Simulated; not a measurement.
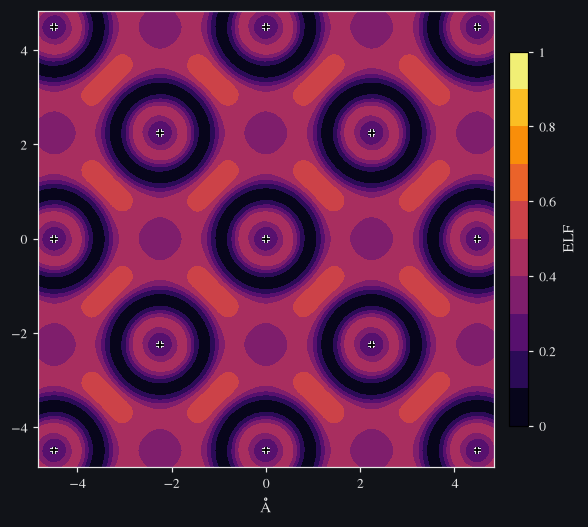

The ELF on a plane through atoms (crosses mark nuclei in the plane).

Theory: DFT LDA, scalar-relativistic, plane waves, PAW.

Candidates:
A. Mg, a = 4.49 Å, b = 4.49 Å, c = 4.49 Å, α = 90.00°, β = 90.00°, γ = 90.00°. Space group Fm-3m; a cell that goes back to a database of computed crystals (as listed there, or changed since), not necessarily the ambient phase.
B. Zn, a = 2.58 Å, b = 2.58 Å, c = 4.95 Å, α = 90.00°, β = 90.00°, γ = 120.00°. Space group P6₃/mmc; changed on purpose from its base cell (strain -0.0300 x Voigt [1, 1, 0, 0, 0, 0], atoms carried along); computed pressure about −4 GPa in this cell.
C. Pt, a = 2.63 Å, b = 2.63 Å, c = 3.92 Å, α = 90.00°, β = 90.00°, γ = 90.00°. Space group I4/mmm; changed on purpose from its base cell (strain -0.050 along x and y, +0.000 along z, atoms carried along); computed pressure about 34 GPa in this cell.

### Which system is this?

Candidate A: Mg on the (010) plane of the conventional cell, which holds Mg. Mg–Mg (3.17 Å): the ELF reaches about 0.55 near the midpoint.

Run times: 3 timed runs behind this (LDA single point) took 5.1 to 15 s of wall time each, on one thread (processor not recorded). Launch command: `dft run input.yaml --threads 1 --pin off --max-ram 1228MiB --backend cpu --events-out ev --progress --plain --runs-dir out`. The program was a development build.
